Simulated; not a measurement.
Consider this structure.

```xyz
2
Lattice="2.9595 0.0000 0.0000 -1.4798 2.5630 0.0000 0.0000 0.0000 2.9041" Properties=species:S:1:pos:R:3 pbc="T T T"
Ta    0.0000    0.0000    0.0000
N     1.4798    0.8543    1.4521
```

Summarise the structure in words.

Answer. This is TaN. The atoms follow space group P-6m2 (No. 187); the Bravais lattice is primitive hexagonal. Its structure type: tungsten carbide (WC) type. One cell contains 1 Ta, 1 N, 2 atoms in all. The neighbours of Ta are eight Ta and six N (2.90 to 2.96 Å to Ta, 2.24 Å to N). About every N there are six Ta in a trigonal prismatic arrangement at 2.24 Å. The bonds build a three-dimensional framework.

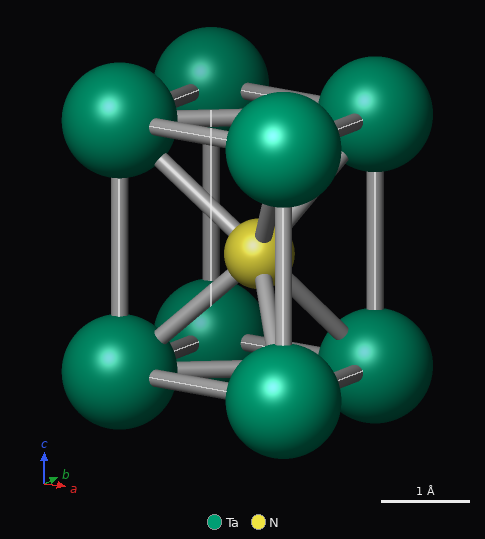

Shown here is a ball-and-stick view of the crystal, taken slightly off an axis. Atoms at the boundary of the conventional unit cell (the box) are drawn once for each face, edge or corner they touch. Colours: tantalum teal, nitrogen yellow.

Provenance: a structure as deposited in the Crystallography Open Database. The cell was then strained or its atoms displaced on purpose. The program was used for an electronic-structure calculation on it.

Time and hardware: the PBE single point behind this (2 atoms in its input) took 3.5 s of wall time on one thread (processor not recorded). Command: `dft run input.yaml --threads 1 --pin off --max-ram 1331MiB --backend cpu --events-out ev --progress --plain --runs-dir out`. The program was a development build.
